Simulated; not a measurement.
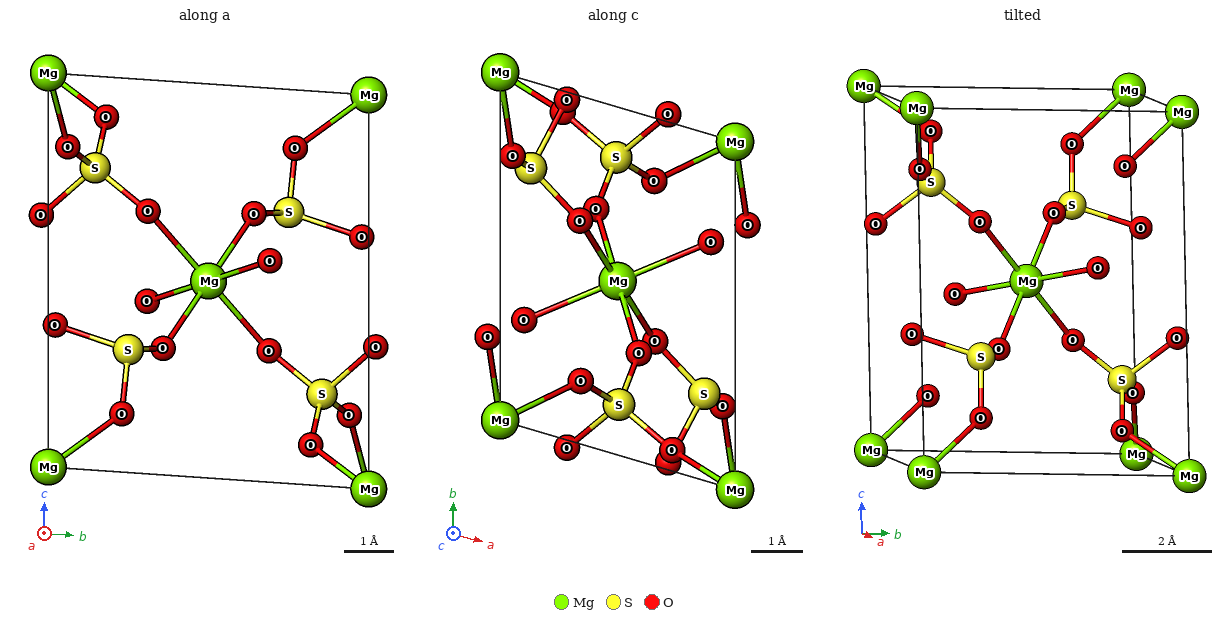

Shown here is a ball-and-stick view of the crystal, taken along the a axis, along the c axis and slightly off an axis. Lines trace the edges of the conventional unit cell.

Cell parameters: a = 4.90 Å, b = 6.94 Å, c = 8.21 Å, α = 92.42°, β = 94.78°, γ = 106.17°.

A stick is drawn for Mg–O up to 2.58 Å, O–S up to 1.98 Å (cut-off distances).

Formula?

MgS₂O₇. The cell holds 2 Mg, 4 S, 14 O, counting shared atoms by their share.

Which space group does it belong to?

P-1 (No. 2).

What is S bonded to?

Each S has four O in a distorted tetrahedral arrangement at about 1.4 to 1.6 Å.

Which atoms are bonded to Mg?

Each Mg has six O in an octahedral arrangement at about 2.0 Å.

How far does the bonding extend?

The bonds build a three-dimensional framework.

The cell started as a structure listed in the Materials Project. Earlier steps of the study may have refined or changed the cell and positions. It was the input of a calculation with the program.

At this level of theory the cell isn't at rest (compressed, at 7 GPa and force components up to 1.0 eV/Å), so its distances can differ from those at equilibrium, the more so the softer the solid.

Run time: the run behind this (20 atoms in its input) needed 24 s of wall time on one thread of AMD EPYC 9R14 (Zen 4). The command was `dft run input.yaml --threads 1 --pin off --max-ram 2560MiB --backend cpu --events-out ev --progress --plain --runs-dir out`. The host was shared, so the time is rough. The program was a development build.
